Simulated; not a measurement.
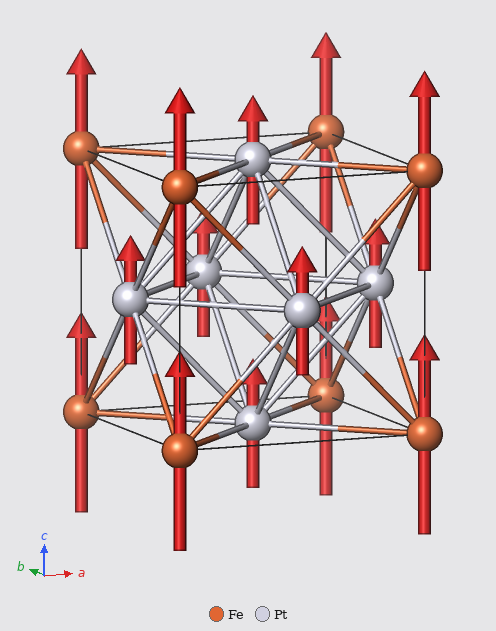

View slightly off an axis, drawn as a ball-and-stick model. Lines trace the edges of the simulation cell. Arrows are the site magnetic moments above 0.25 μB; longer means larger, and red and blue are up and down (without spin-orbit coupling the axis itself is arbitrary).

This is the state reached for FePt$_{3}$. The calculation used DFT r2SCAN, scalar-relativistic, plane waves, PAW, with a basis cut at 500 eV, k-points on a 10×10×10 grid, Gaussian smearing of 0.05 eV, collinear spins.

> Describe the spin arrangement.

Ferromagnetic (within this cell). Site moments: 1 Fe +3.6 μB and 3 Pt +0.4 μB. The net spin moment of the whole cell is 4.7 μB.

Provenance: a structure as deposited in the Crystallography Open Database. The cell was then strained or its atoms displaced on purpose. It was run through an electronic-structure code as a DFT input.

The r2SCAN single point behind this (4 atoms in its input) took 58 s of wall time on 4 threads of Arm Neoverse V2, with a peak memory of 1.1 GiB. The host was shared, and the program was a development build.
